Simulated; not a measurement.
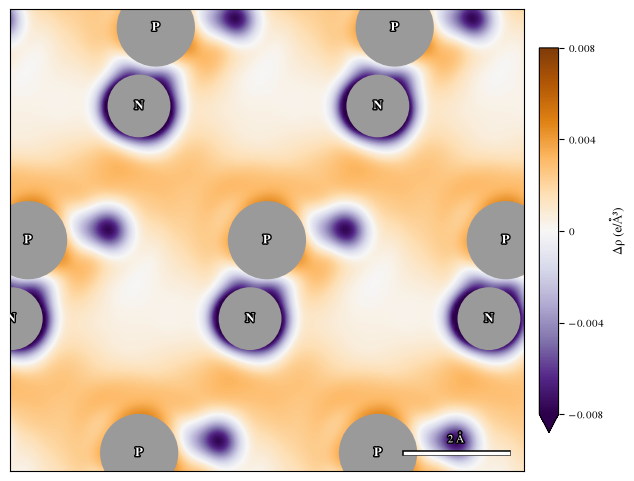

PNO: difference of two self-consistent densities at the same geometry, ρ(PBEsol) − ρ(PBE), on the (110) plane of the conventional cell. Grey discs cover the cores, where the PAW densities can't be compared. Cores are masked to 0.8 Å (P), 0.6 Å (N) and 0.6 Å (O).

Space group Cc; not relaxed (largest force 0.5 eV/Å). The cell comes from a database of computed structures, not from a measurement.

Both runs: unnamed code, scalar-relativistic, plane waves and PAW, same cutoff, k-points and PAW files (made with PBE).

### What differs between the two levels of theory?

Against PBE, and outside the masked cores, the largest gain lies at the edge of the masked core of P, and the largest loss lies at the edge of the masked core of N.
- Bader charges are P +3.70, N −2.13 and O −1.57 e with PBE and P +3.68, N −2.12 and O −1.56 e with PBEsol.
- At this volume the pressure is 8 GPa with PBE and 5 GPa with PBEsol.
- The gap on the mesh is 5.21 eV with PBE and 5.10 eV with PBEsol.

Of two timed runs behind this (inputs of 6 atoms), the shorter took 61 s of wall time and the longer 65 s, on 2 threads of Arm Neoverse N1. Launch command: `dft run input.yaml --threads 2 --pin off --max-ram 4096MiB --backend cpu --events-out ev --progress --plain --runs-dir out`. The hosts were shared, and the program was a development build.
